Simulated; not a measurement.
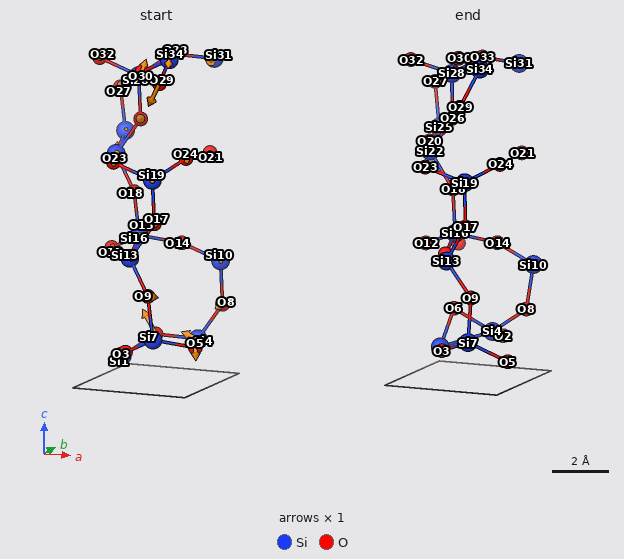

The structure of a slab of composition Si₆O₁₁ (cut from the P3_121 phase) before (left) and after (right) a relaxation, at one scale. The orange arrows give the displacements, at their true length.

The picture is a ball-and-stick view of the cell of the calculation, outlined in the plane, without the vacuum (origin shifted), seen slightly off an axis.

Case: (1 0 1) slab, atoms relaxed. The slab is the (1 0 1) face of SiO2.

Method: DFT r2SCAN, scalar-relativistic, plane waves, PAW.

Input file:
```yaml
crystal:
  lattice:
    - [4.9249681852, 0.0, 0.0]
    - [-2.4624840926, 6.8949589997, 0.0]
    - [0.0, 0.0, 25.9651782587]
  atoms:
    - { symbol: Si, position: [0.8362013055, 0.203055895, 0.2888483925] }
    - { symbol: O, position: [0.2292002907, 0.7766061633, 0.2973763015] }
    - { symbol: O, position: [0.9510463353, 0.025498017, 0.3014547241] }
    - { symbol: Si, position: [0.3248708401, 0.5884351122, 0.3064029215] }
    - { symbol: O, position: [0.5139834305, 0.1513722073, 0.3113511189] }
    - { symbol: O, position: [0.0410292395, 0.400264061, 0.3154295415] }
    - { symbol: Si, position: [0.2215805226, 0.9738143293, 0.3239574505] }
    - { symbol: O, position: [0.5298280164, 0.6180451045, 0.3563251509] }
    - { symbol: O, position: [0.1915443582, 0.9414777881, 0.3855454111] }
    - { symbol: Si, position: [0.5275276396, 0.5857085633, 0.4179131115] }
    - { symbol: O, position: [0.9205266248, 0.1592588316, 0.4264410205] }
    - { symbol: O, position: [0.6423726694, 0.4081506852, 0.4305194431] }
    - { symbol: Si, position: [0.0161971742, 0.9710877804, 0.4354676405] }
    - { symbol: O, position: [0.2053097646, 0.5340248756, 0.4404158379] }
    - { symbol: O, position: [0.7323555736, 0.7829167292, 0.4444942605] }
    - { symbol: Si, position: [0.9129068568, 0.3564669975, 0.4530221695] }
    - { symbol: O, position: [0.2211543505, 0.0006977727, 0.4853898699] }
    - { symbol: O, position: [0.8828706923, 0.3241304563, 0.5146101301] }
    - { symbol: Si, position: [0.2188539738, 0.9683612315, 0.5469778305] }
    - { symbol: O, position: [0.6118529589, 0.5419114998, 0.5555057395] }
    - { symbol: O, position: [0.3336990036, 0.7908033535, 0.5595841621] }
    - { symbol: Si, position: [0.7075235083, 0.3537404487, 0.5645323595] }
    - { symbol: O, position: [0.8966360987, 0.9166775438, 0.5694805569] }
    - { symbol: O, position: [0.4236819077, 0.1655693975, 0.5735589795] }
    - { symbol: Si, position: [0.6042331909, 0.7391196658, 0.5820868885] }
    - { symbol: O, position: [0.9124806847, 0.383350441, 0.6144545889] }
    - { symbol: O, position: [0.5741970265, 0.7067831246, 0.6436748491] }
    - { symbol: Si, position: [0.9101803079, 0.3510138998, 0.6760425495] }
    - { symbol: O, position: [0.303179293, 0.9245641681, 0.6845704585] }
    - { symbol: O, position: [0.0250253377, 0.1734560217, 0.6886488811] }
    - { symbol: Si, position: [0.3988498424, 0.7363931169, 0.6935970785] }
    - { symbol: O, position: [0.5879624328, 0.2993302121, 0.6985452759] }
    - { symbol: O, position: [0.1150082419, 0.5482220657, 0.7026236985] }
    - { symbol: Si, position: [0.295559525, 0.121772334, 0.7111516075] }
basis:
  ecutwfc: 500
kpoints:
  mp_grid: { grid: [6, 4, 1] }
hamiltonian:
  xc: r2scan
scf:
  occupations: { method: gaussian, width: 0.05 }
output:
  forces: true
  eigenvalues: true
relax:
  adjacent_minimum: "off"
  f_tol: 0.02
  max_steps: 60
efield:
  axis: 3
  dipole_correction: true
  ramp_width: 0.04
```

Launched with:
```bash
dft run input.yaml --threads 4 --pin off --max-ram 10240MiB --backend cpu --events-out ev --progress --plain --runs-dir out
```

### Describe what moved and what it gained.

The largest moves relative to the structure's centre, 1.06 Å, are those of O6 and O29. O6 goes at 32° to the normal (+c side). Largest moves by element: O 1.06 Å, Si 0.68 Å. The cell stays as it was. Some distances before and after: Si1–Si4 3.065 → 2.286 Å, O29–Si31 1.616 → 1.667 Å, O29–Si34 1.612 → 1.659 Å, O8–Si10 1.616 → 1.645 Å. Among the angles between lasting bonds that change: Si1–O6–Si4 143.4° → 86.8°, Si22–O20–Si25 143.4° → 165.1°, Si13–O11–Si16 143.4° → 157.0°. The energy falls by 3.029 eV per cell of the calculation in 15 geometry steps. Largest force component: 0.89 eV/Å at the start, 0.019 eV/Å at the end.

Cost: the r2SCAN relaxation behind this (34 atoms in its input) took 28 min of wall time on 4 threads of Arm Neoverse V2, with a peak memory of 4.4 GiB. The host was shared with other jobs. The program was a development build.
